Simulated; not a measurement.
A series of calculations on AlN

**1. Vibrations**

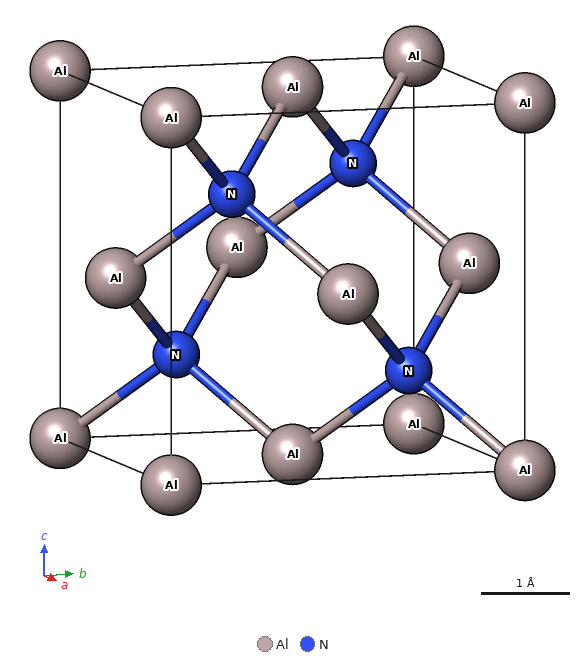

Phonons of solid AlN relaxed at 25 GPa, space group F-43m (No. 216), at the zone centre. The picture is a ball-and-stick view of the conventional cell (4 times the calculation's cell), seen slightly off an axis. Lengths and directions refer to the drawn axes.

These are results of DFT PBE, scalar-relativistic, plane waves, PAW, not measurements. Set-up: plane-wave cutoff 420 eV; k-point mesh 10 × 10 × 10; occupations fixed; target pressure 25 GPa; no spin polarisation.

Frequencies are those without the non-analytic (LO–TO) term.

> List the optical modes.

The calculation's cell holds 2 atoms, so there are 3 optical modes, in 1 level. The optical modes span T₂. No level is unstable.

```
level  symmetry  frequency (cm⁻¹)                    activity
    1        T₂               736  infrared- and Raman-active
```

The modes drawn as arrows (one member of each degenerate set):

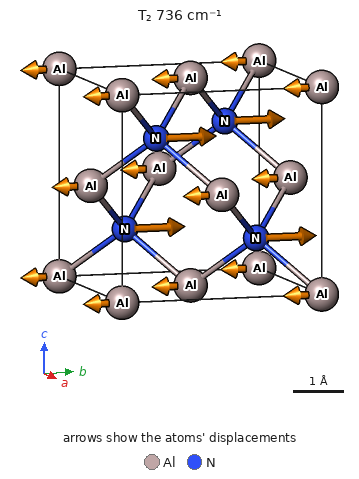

**2. One mode**

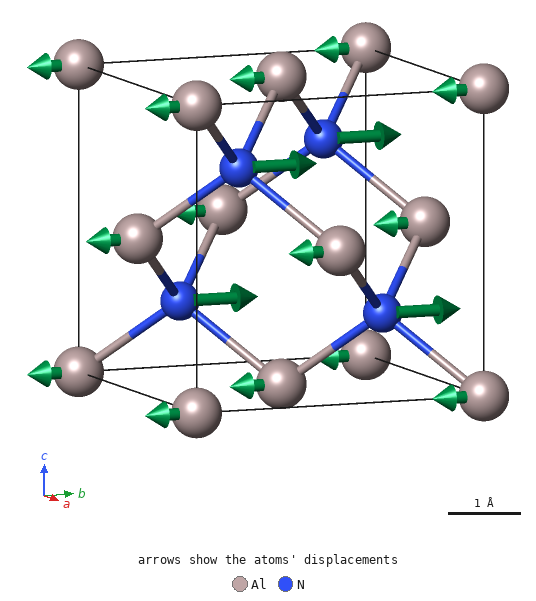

One vibrational mode of solid AlN relaxed at 1 GPa at the zone centre. The green arrows are the displacements of the atoms (eigenvector over the root of the mass), of arbitrary overall length and sign. A ball-and-stick model of the conventional cell (4 times the calculation's cell), seen slightly off an axis. Lengths and directions refer to the drawn axes.

These are results of DFT LDA, scalar-relativistic, plane waves, PAW, not measurements.

Input file:
```yaml
crystal:
  lattice:
    - [0.0, 2.1677231963, 2.1677231963]
    - [2.1677231963, 0.0, 2.1677231963]
    - [2.1677231963, 2.1677231963, 0.0]
  atoms:
    - { symbol: Al, position: [0.0, 0.0, 0.0] }
    - { symbol: "N", position: [0.75, 0.75, 0.75] }
basis:
  ecutwfc: 420
kpoints:
  mp_grid: { grid: [10, 10, 10] }
hamiltonian:
  xc: lda
scf:
  occupations: { method: fixed }
output:
  eigenvalues: true
phonons:
  method: dfpt
  dielectric: true
  rigid_motions: translations
  eigenvectors: true
```

Command:
```bash
dft run input.yaml --threads 1 --pin off --max-ram 3072MiB --backend cpu --events-out ev --progress --plain --runs-dir out
```

Frequencies are those without the non-analytic (LO–TO) term.

Describe the mode and give its frequency.

Answer. This is the T₂ mode (triply degenerate; one member of the set is drawn) at 82.9 meV, the only optical level, infrared- and Raman-active by symmetry. The N sublattice moves against the Al sublattice, along b; the kinetic energy is shared as N 66 %, Al 34 %. Its infrared intensity is 49 (D/Å)²/amu for the set. The value is the transverse one; the longitudinal partner lies at 906 cm⁻¹.

**3. Softest mode**

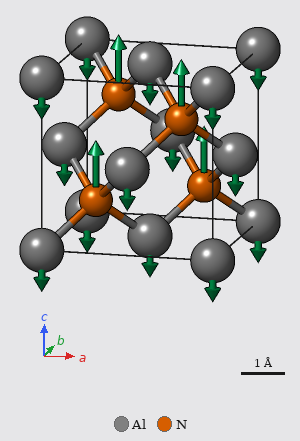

The lowest optical mode of crystalline AlN relaxed at 25 GPa, space group F-43m (No. 216), at the zone centre. Displacements are drawn as green arrows; their common scale and sign are arbitrary. The picture is a ball-and-stick view of the conventional cell (4 times the calculation's cell), seen slightly off an axis. Lengths and directions refer to the drawn axes.

All numbers below come from an electronic-structure code, DFT LDA, scalar-relativistic, plane waves, PAW. Set-up: plane-wave cutoff 420 eV; k-point mesh 10 × 10 × 10; occupations fixed; target pressure 25 GPa; no spin polarisation.

Frequencies are those without the non-analytic (LO–TO) term.

Is this crystal at a minimum with respect to the drawn distortion?

Answer. Yes: this softest mode has a real frequency, and so have all others here. That speaks for this wave vector alone: the rest of the zone isn't judged here. This is the T₂ mode (triply degenerate; one member of the set is drawn) at 22.8 THz, the only optical level, infrared- and Raman-active by symmetry. The N sublattice moves against the Al sublattice, along c; the kinetic energy is shared as N 66 %, Al 34 %. Its infrared intensity is 48 (D/Å)²/amu for the set. The value is the transverse one; the longitudinal partner lies at 1000 cm⁻¹.

Wall-clock times: PBE phonon run, 55 s; LDA phonon run (2 runs), 53 to 58 s each. They ran on one thread of Intel Xeon at 2.5 GHz (Skylake/Cascade Lake). The times give a sense of scale, and aren't a controlled comparison. The hosts were shared, and the program was a development build.
